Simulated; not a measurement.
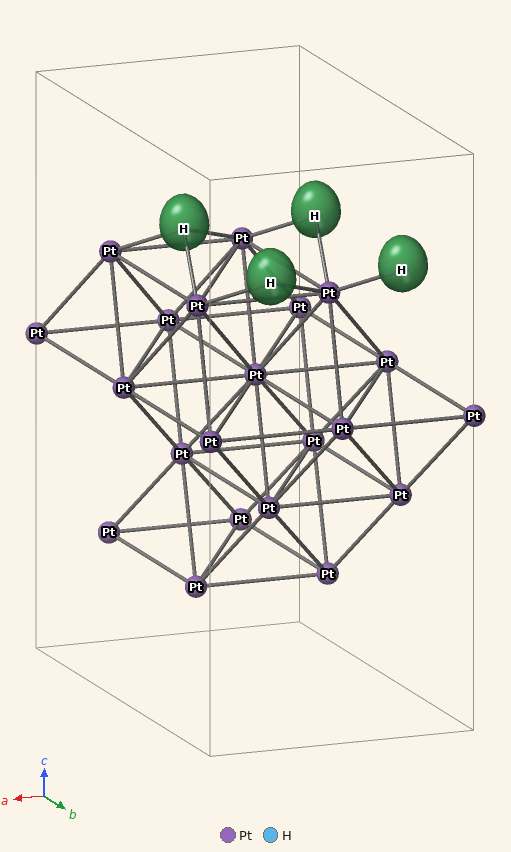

*HPt₄ (slab). Isosurface of the electron localisation function at 0.75 (green), seen at an oblique angle. Core shells and regions of very low density are left out. Sticks mark near contacts.*

Computed without spin polarisation.

Level of theory: DFT PBE, scalar-relativistic, plane waves, PAW.

In a PAW calculation such maps are meaningful between the atoms, not at the nuclei.

**Where are the electrons localised?**

At this value the surface marks out one region around a hydrogen nucleus, counted in one cell of 5 atoms. Counts are for one cell; the picture repeats the cell along the surface.

Values along some short contacts:
Pt–H (1.85 Å): the ELF climbs to about 1 towards the hydrogen. Pt–Pt (2.81 Å): the ELF is about 0.25 at the midpoint; no localised pair shows between them.

**Does the calculation give a band gap?**

It is metallic or semimetallic at this level of theory: no gap opens.

The PBE relaxation behind this (5 atoms in its input) took 6.4 min (wall time) on one thread of Arm Neoverse V1, with a peak memory of 0.52 GiB. The host was shared, so the time is rough. The program was a development build.
